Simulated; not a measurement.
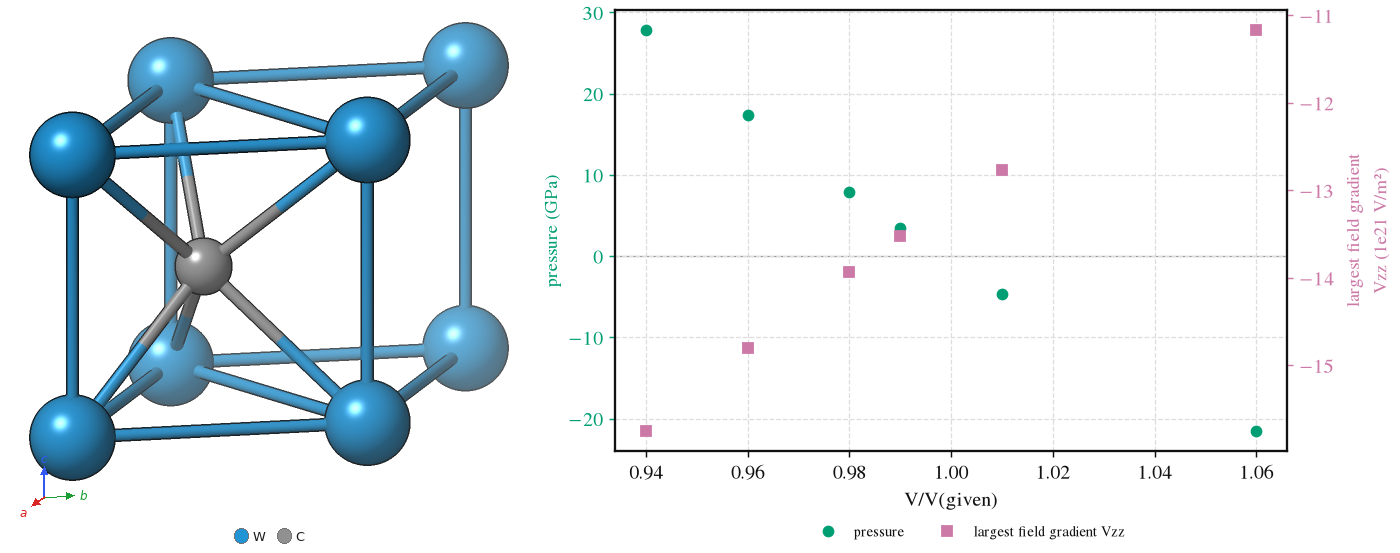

The figure shows the pressure and largest field gradient Vzz against V/V(given) for WC, space group P-6m2 (No. 187). The conventional cell is drawn beside the plot.

Structure:
```yaml
crystal:
  lattice:
    - [2.90050, 0.00000, 0.00000]
    - [-1.45030, 2.51190, 0.00000]
    - [0.00000, 0.00000, 2.82900]
  atoms:
    - { symbol: W, position: [0.00000, 0.00000, 0.00000] }
    - { symbol: C, position: [0.66667, 0.33333, 0.50000] }
```

Method: periodic Kohn-Sham DFT of a crystal at fixed atoms, scaled to the stated factor times the given cell; pressure positive in compression. Level: PBEsol.

- method: all-electron PAW
- relativity: scalar
- k mesh: 14×14×13
- occupations: Fermi–Dirac
- smearing width: 0.05 eV
- nucleus: Gaussian

V(given) is 10.31 Å³/atom.

The points at V/V(given) 1.02 and 1.04 are left out of the plot. What values does the calculation give there?

```json
{"V/V(given)": "1.02", "pressure (GPa)": "-8.4", "largest field gradient Vzz (1e21 V/m²)": "-12.427"}
{"V/V(given)": "1.04", "pressure (GPa)": "-15.3", "largest field gradient Vzz (1e21 V/m²)": "-11.769"}
```

Note: field gradient without spin-orbit coupling on heavy atoms; no gap: field gradients move with the k mesh; no spin-orbit coupling on heavy atoms; the atomic fractions, and in a volume scan the shape, are frozen while scaling, which makes layered, chain and framework solids too stiff.

Run times: 8 timed runs behind this (inputs of 2 atoms) took 39 to 41 s of wall time each (median 40 s), on one thread of Arm Neoverse V1. Launch command: `dft run input.yaml --threads 1 --pin off --max-ram 3072MiB --backend cpu --events-out ev --progress --plain --runs-dir out`. The hosts were shared, and the program was a development build.
